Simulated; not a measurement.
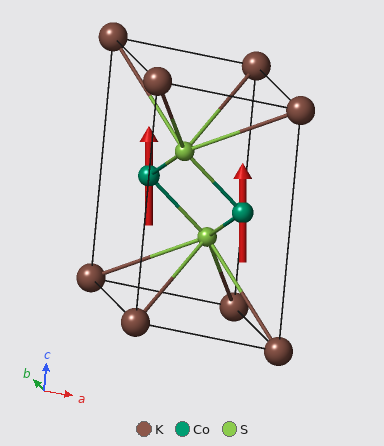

The image is a ball-and-stick drawing of a crystal, viewed slightly off an axis. The lines enclose the cell (the run's own, in a reduced setting); boundary atoms appear with their images. Arrows are the site magnetic moments above 0.25 μB (those induced on non-metal atoms are left out); longer means larger, and red and blue are up and down (without spin-orbit coupling the axis itself is arbitrary).

This is the state reached for KCo2S2. Electronic-structure method: unnamed code, DFT PBE, scalar-relativistic, plane waves, PAW. Parameters: 420 eV cutoff, k-points about 0.17 Å⁻¹ apart, Gaussian smearing of 0.1 eV, collinear spins.

Name the magnetic order and give the moments.

Answer. Ferromagnetic (within this cell). Site moments: 2 Co +0.8 μB. The net spin moment of the whole cell is 1.9 μB.

Origin of the cell: a structure listed in the Materials Project. The final geometry of a relaxation with DFT PBE, scalar-relativistic, plane waves, PAW is shown.

The PBE cell relaxation behind this (5 atoms in its input) took 72 s of wall time on one thread of AMD EPYC 9R45 (Zen 5), with a peak memory of 1.2 GiB. The host was shared, and the program was a development build.
